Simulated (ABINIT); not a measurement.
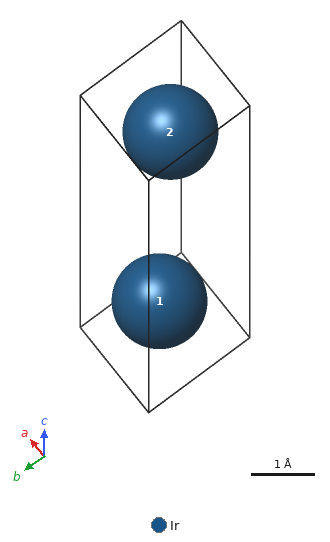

*The starting structure (spheres-only view of the cell of the calculation, seen at an oblique angle; atoms are numbered from 1 in the order of the input). An atom can appear more than once, as a periodic image.*

Run report: Ir, geometry relaxation

System: Ir (P6₃/mmc, 2 atoms in the cell).
Method: Kohn-Sham DFT of a periodic cell, PBE with D3(BJ), JTH PAW PBE v2.0, no spin polarisation (ABINIT 10.8.3).

The structure derives from a Materials Project entry. The input holds or restrains some coordinates.

What the program printed
```
Step          Energy          fmax
LBFGS:    0    -4194.399693        0.904084
LBFGS:    1    -4194.421553        0.299964
LBFGS:    2    -4194.423995        0.015136
converged True
cell (A) [[2.72648, -0.0, -0.0], [-1.36324, 2.3612, 0.0], [0.0, 0.0, 4.41943]]
energy -4194.423995 eV
forces (eV/A)
[[-0.  0.  0.]
 [ 0. -0. -0.]]
stress (GPa, Voigt, tension positive) [-0.1705 -0.1705 -0.1473 -0.      0.     -0.    ]
```

Trajectory as extended XYZ (Å, eV, eV/Å), 3 frames, from step=0 to step=2
```
2
Lattice="2.7514 0.0000 0.0000 -1.3757 2.3828 0.0000 0.0000 0.0000 4.4623" Properties=species:S:1:pos:R:3:forces:R:3 step=0 energy=-4194.39969
Ir    0.0000    1.5885    1.1156    0.0000   0.0000   0.0000
Ir    1.3757    0.7943    3.3467    0.0000   0.0000   0.0000
2
Lattice="2.7346 0.0000 0.0000 -1.3673 2.3683 0.0000 0.0000 0.0000 4.4336" Properties=species:S:1:pos:R:3:forces:R:3 step=1 energy=-4194.42155
Ir    0.0000    1.5788    1.1084    0.0000   0.0000   0.0000
Ir    1.3673    0.7894    3.3252    0.0000   0.0000   0.0000
2
Lattice="2.7265 0.0000 0.0000 -1.3632 2.3612 0.0000 0.0000 0.0000 4.4194" Properties=species:S:1:pos:R:3:forces:R:3 step=2 energy=-4194.42400
Ir    0.0000    1.5741    1.1049    0.0000   0.0000   0.0000
Ir    1.3632    0.7871    3.3146    0.0000   0.0000   0.0000
```

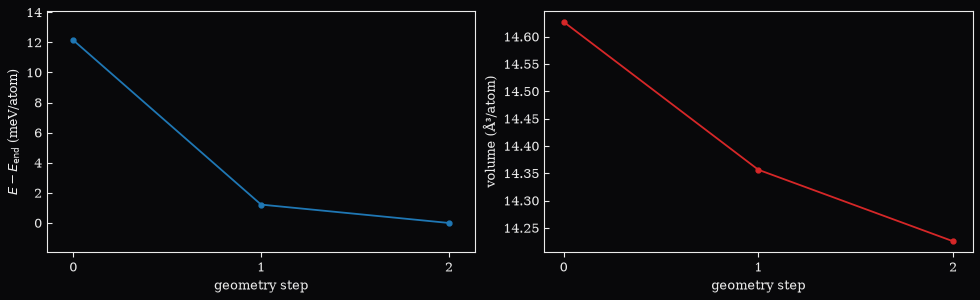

*Progress of the restrained relaxation, step by step (steps are counted from 0).*

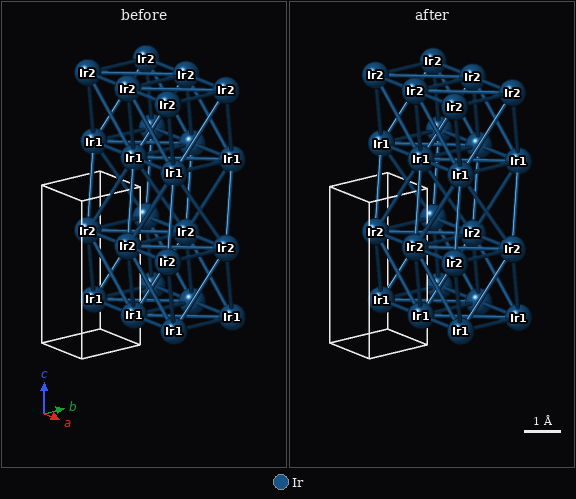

*Before (left) and after (right) the restrained relaxation, at one scale (ball-and-stick view of the cell of the calculation, repeated 3 × 2 × 2, seen slightly off an axis).*

The atoms keep their places relative to the cell (all moves are under 0.005 Å). The volume changes by −2.7 %, with a = b 2.751 → 2.726 Å (−0.9 %), c 4.462 → 4.419 Å (−1.0 %). Among the contacts that change: Ir1–Ir2 2.739 → 2.713 Å, Ir1–Ir1 2.751 → 2.726 Å. The space group stays P6_3/mmc (No. 194). After 2 geometry steps the energy has fallen by 12.2 meV per atom. All forces vanish by symmetry, so only the cell relaxes. (Atoms are counted from 1 in the order of the input.)

The run was set up as follows.

Input
```python
import json, os
import numpy as np
from ase.constraints import FixSymmetry
from ase.optimize import LBFGS
from ase.filters import FrechetCellFilter
from ase.units import GPa
from ase.calculators.mixing import SumCalculator
from dftd3.ase import DFTD3
from ase.calculators.abinit import Abinit, AbinitProfile
from ase import Atoms

atoms = Atoms(['Ir', 'Ir'],
              cell=[[2.7513778946, 0.0, 0.0], [-1.3756889473, 2.3827631521, 0.0], [0.0, 0.0, 4.46229]],
              scaled_positions=[[0.3333333333, 0.6666666667, 0.25], [0.6666666667, 0.3333333333, 0.75]],
              pbc=True)

profile = AbinitProfile(command='abinit', pp_paths=[os.path.abspath('pseudos')])
params = dict(
    pps='pawxml', xc='PBE',
    chksymtnons=0,
    tolsym=1e-05,
    ecut=435.3822,
    pawecutdg=870.7644,
    pawxcdev=0,
    pawovlp=-1,
    kptopt=1,
    ngkpt=[11, 11, 6],
    nshiftk=1,
    shiftk=[0.0, 0.0, 0.0],
    ixc=11,
    nband=19,
    occopt=3,
    tsmear=0.05,
    nstep=100,
    tolvrs=1e-09,
    prtwf=0,
    prtden=0,
    ecutsm=0.5,
)

atoms.calc = SumCalculator([Abinit(profile=profile, directory='run', **params), DFTD3(method='pbe', damping='d3bj')])
atoms.set_constraint(FixSymmetry(atoms, symprec=1e-4))
opt = LBFGS(FrechetCellFilter(atoms), trajectory='opt.traj')
converged = opt.run(fmax=0.05, steps=30)
print('converged', converged)
print('cell (A)', np.round(atoms.cell[:], 5).tolist())
energy = atoms.get_potential_energy()
forces = atoms.get_forces()
stress = atoms.get_stress()
print(f'energy {energy:.6f} eV')
print('forces (eV/A)')
print(np.round(forces, 5))
print('stress (GPa, Voigt, tension positive)', np.round(stress / GPa, 4))
json.dump(dict(energy=energy, forces=forces.tolist(), stress=stress.tolist(), cell=atoms.cell.tolist(), frac=atoms.get_scaled_positions(wrap=False).tolist()), open('results.json', 'w'))
```

File abinit.in
```
chksymtnons 0
ecut 435.3822 eV
ecutsm 0.5
ixc 11
kptopt 1
natom 2
nband 19
ngkpt
11 11 6
nshiftk 1
nsppol 1
nstep 100
occopt 3
pawecutdg 870.7644 eV
pawovlp -1
pawxcdev 0
prtden 0
prtwf 0
shiftk
0.0 0.0 0.0
tolsym 1e-05
tolvrs 1e-09
tsmear 0.05 eV
#Definition of the unit cell
acell
1.00000000000000 1.00000000000000 1.00000000000000 Angstrom
rprim
2.72648086375406 -0.00000000000000 -0.00000000000000
-1.36324043187703 2.36120169094315 0.00000000000000
0.00000000000000 0.00000000000000 4.41943249281233
chkprim 0 # Allow non-primitive cells
#Definition of the atom types
ntypat 1
znucl 77
#Enumerate different atomic species
typat
 1 1
pseudos "./pseudos/Ir.GGA_PBE-JTH.xml"
#Definition of the atoms
xcart
-0.00000000025762 2.97468301597914 2.08787926076002
2.57615105965763 1.48734150806394 6.26363778228006
chkexit 1 # abinit.exit file in the running directory terminates after the current SCF
```

Command:
```bash
python run.py
```

Summary

| quantity | value |
| --- | --- |
| outcome | converged under the restraints of the input |
| space group (tolerance 0.01 Å) | P6₃/mmc (194) |
| electrons treated | 30 |
| free energy | −4194.4241 eV |
| dispersion energy | −1.4605 eV |
| gap on the k-point mesh | none (metallic) |
| pressure | 0.16 GPa |
| final volume | 28.45 Å³ |
| largest force (length of the vector) at the end, held atoms and coordinates included | under 0.001 eV/Å |
| final cell | a = 2.726 Å, b = 2.726 Å, c = 4.419 Å, α = 90.00°, β = 90.00°, γ = 120.00° |
| hardware | 1 thread of Arm Neoverse V1, 24 GiB of memory available, shared host |
| wall time | 82 s |
| peak memory | 0.11 GiB |

Notes

Spin–orbit coupling is left out, which matters for Ir.
